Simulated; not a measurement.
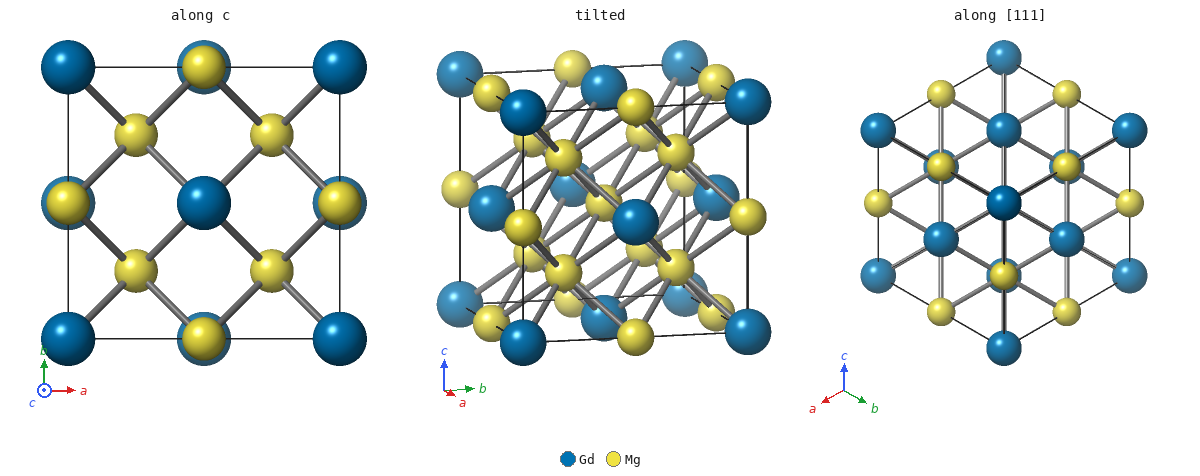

Drawn in the ball-and-stick manner and seen along the c axis, slightly off an axis and along [111]. The conventional unit cell is outlined; an atom on or near a face, edge or corner is repeated at each equivalent position.

- It has the composition GdMg₃.
- The atoms follow space group Fm-3m (No. 225); the Bravais lattice is face-centred cubic.
- It adopts the structure known as D0₃ (BiF₃ or Fe₃Al type).
- Cell content 4 Gd, 12 Mg; Z = 4.
- The neighbours of Gd are eight Mg in a cubic arrangement. Mg takes two kinds of site: 4b with eight Mg in a cubic arrangement; 8c with four Gd and four Mg in a cubic arrangement.
- The bonds build a three-dimensional framework.

The structure was taken from a structure as deposited in the Crystallography Open Database. Earlier steps of the study may have refined or changed the cell and positions. The program was used for an electronic-structure calculation on it.

Timing: the run behind this (4 atoms in its input) took 2 s on 2 threads of Intel Xeon 6975P-C (Granite Rapids), with a peak memory of 0.54 GiB. The host was shared, so the time is rough. The program was a development build.
